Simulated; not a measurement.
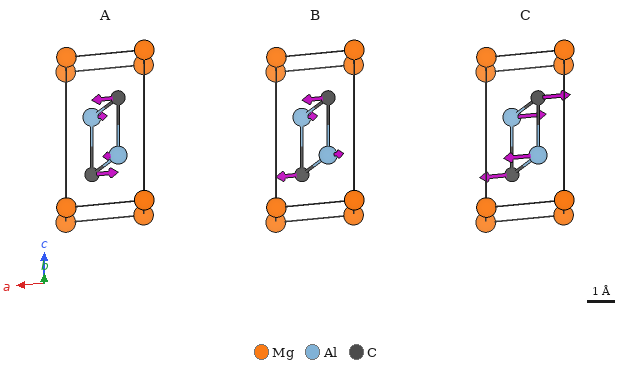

Modes of solid MgAl2C2, space group P-3m1 (No. 164), at the zone centre (one member of each degenerate set). The purple arrows are the displacements of the atoms (eigenvector over the root of the mass), of arbitrary overall length and sign. A ball-and-stick model of the cell of the calculation, seen from a free direction. Only the shorter bonds are drawn.

Level of theory: DFT LDA, scalar-relativistic, plane waves, PAW.

Frequencies are those without the non-analytic (LO–TO) term.

Question: Which are infrared-active and which Raman-active?

Answer: A is E_g, Raman-active by symmetry (659 cm⁻¹). B is E_u, infrared-active by symmetry (663 cm⁻¹). C is E_g, Raman-active by symmetry (309 cm⁻¹). The crystal has a centre of inversion, so no mode is both.

Cost: a run of the LDA phonon calculation behind this took 4.3 min (wall time) on one thread of Arm Neoverse V2, with a peak memory of 1.4 GiB. The host was shared, so the time is rough. The program was a development build.
